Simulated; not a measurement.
Given this structure:

```cif
data_structure
_symmetry_space_group_name_H-M 'P 1'
_symmetry_Int_Tables_number 1
_cell_length_a 2.5874
_cell_length_b 2.5874
_cell_length_c 7.5234
_cell_angle_alpha 90.000
_cell_angle_beta 90.000
_cell_angle_gamma 120.000
_cell_volume 43.62
loop_
_atom_site_label
_atom_site_type_symbol
_atom_site_fract_x
_atom_site_fract_y
_atom_site_fract_z
_atom_site_occupancy
Rh1 Rh 0.00000 0.00000 0.00000 1
Rh2 Rh 0.66667 0.33333 0.33333 1
Rh3 Rh 0.33333 0.66667 0.66667 1
```

### Characterise the structure given above.

The element is rhodium. It belongs to space group R-3m (No. 166) and has a rhombohedral (trigonal R) lattice. The cell holds three atoms. Coordination numbers (contacts within bonding distance): Rh 6. Some metal-metal contacts may not be counted.

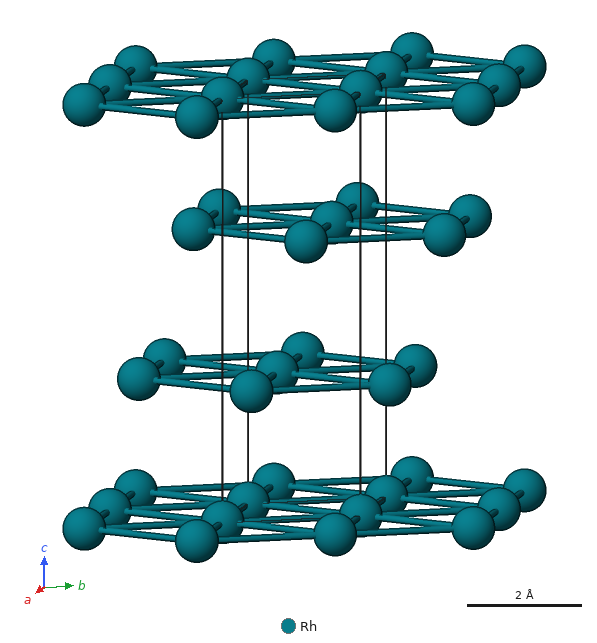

Crystal structure, ball-and-stick style, seen slightly off an axis. One conventional unit cell is framed, with atoms on its boundary repeated. Atoms of adjacent cells appear where they bond to atoms in the box. Colours: rhodium blue.

The model was built from a structure as deposited in the Crystallography Open Database. The cell was then strained or its atoms displaced on purpose. The program was used for an electronic-structure calculation on it.

Cost: the PBE single point behind this took 13 s of wall time on one thread (processor not recorded). Launch command: `dft run input.yaml --threads 1 --pin off --max-ram 1331MiB --backend cpu --events-out ev --progress --plain --runs-dir out`. The program was a development build.
